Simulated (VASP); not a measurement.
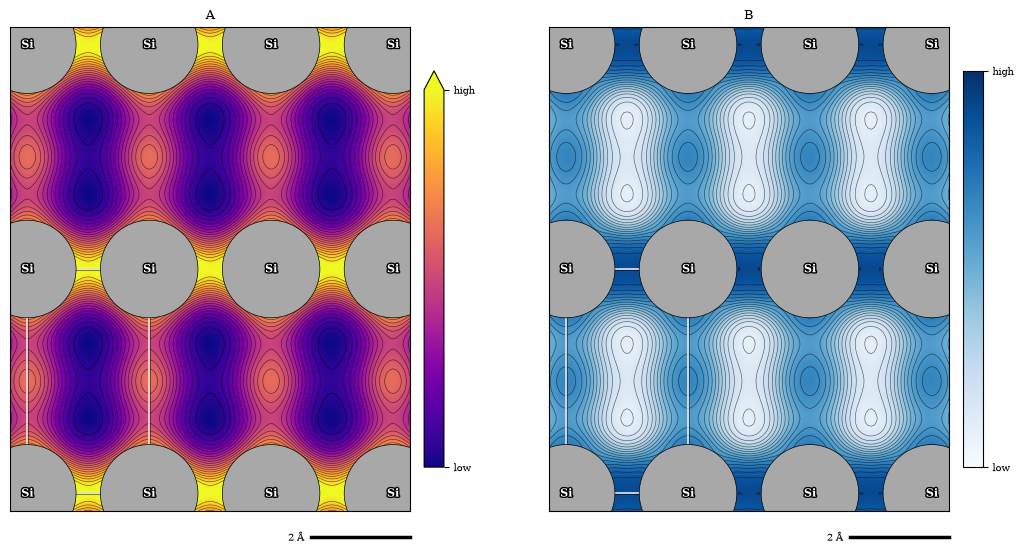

Si: 2 fields on the (110) plane of the conventional cell, with unlabelled colour scales. Grey discs cover the atomic cores.

Space group P6/mmm; a cell that goes back to a database of computed crystals (as listed there, or changed since), not necessarily the ambient phase; computed pressure about 3 GPa in this cell.

All numbers below come from Kohn-Sham DFT of a periodic cell, PBE, VASP PAW PBE potentials, recommended in VASP.

Question: The panels show electron localisation function and valence pseudo-density in some order. Assign them.

Answer: Panel A: valence pseudo-density. Panel B: electron localisation function. From the grid: Si–Si (2.47 Å): ρ is about 0.46 e/Å³ halfway; the ELF peaks at about 0.90 between the atoms, as expected for a covalent bond.

Run time: the VASP run behind this needed 4.8 s of wall time on one MPI rank of Intel Xeon Platinum 8559C (Emerald Rapids). Command: `mpirun -np 1 vasp_std > vasp.out`. The host was shared, so the time is rough.
